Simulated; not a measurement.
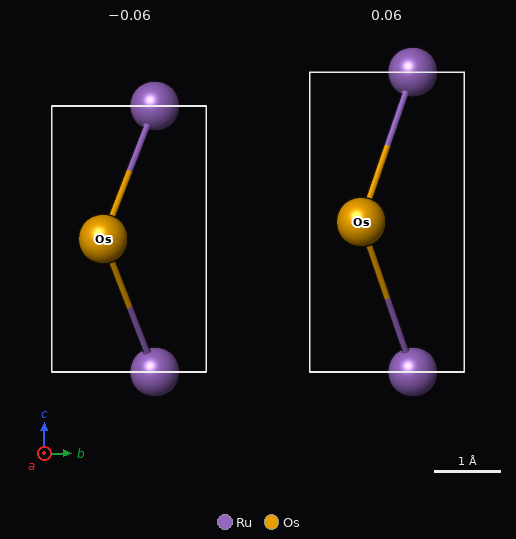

Crystalline OsRu (set up in P-6m2), under strain along c alone (the other axes held, atoms fixed by symmetry), with energies (extrapolated to zero smearing) counted from the relaxed crystal, which is the row at zero. The picture shows the first and the last member. The picture is a ball-and-stick view of the cell of the calculation, seen along the a axis.

Computed with an electronic-structure code: DFT PBE, scalar-relativistic, plane waves, PAW. Settings: plane-wave cutoff 420 eV; k-point mesh 18 × 18 × 10; occupations gaussian; smearing width 0.1 eV; no spin polarisation.

```json
{"strain": "−0.06", "energy (meV/atom)": "127.41", "a (Å)": "2.735", "c (Å)": "4.068"}
{"strain": "−0.04", "energy (meV/atom)": "?", "a (Å)": "?", "c (Å)": "?"}
{"strain": "−0.02", "energy (meV/atom)": "12.91", "a (Å)": "2.735", "c (Å)": "4.242"}
{"strain": "0.0", "energy (meV/atom)": "0.00", "a (Å)": "2.735", "c (Å)": "4.328"}
{"strain": "0.02", "energy (meV/atom)": "11.47", "a (Å)": "2.735", "c (Å)": "4.415"}
{"strain": "0.04", "energy (meV/atom)": "44.46", "a (Å)": "2.735", "c (Å)": "4.501"}
{"strain": "0.06", "energy (meV/atom)": "95.63", "a (Å)": "2.735", "c (Å)": "4.588"}
```

Fill in the missing row.

A parabola through three neighbouring rows (−0.06, −0.02, 0.0) gives, with Lagrange weights, (0.3333)(127.41) + (1.0000)(12.91) + (−0.3333)(0.00) = 55.38 meV/atom. The calculation gives 53.86 meV/atom (a = 2.735 Å, c = 4.155 Å). The estimate is 1.52 meV/atom too high. From the first member to the last: Os–Ru 2.575 → 2.785 Å.

The whole series:

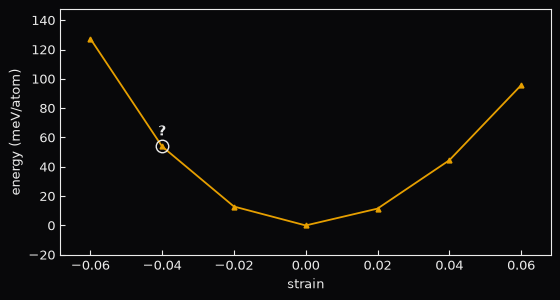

Cost: 7 of the runs behind this (PBE single point; inputs of 2 atoms) took 7.3 to 7.5 s of wall time each (median 7.3 s), on one thread (processor not recorded). The program was a development build.
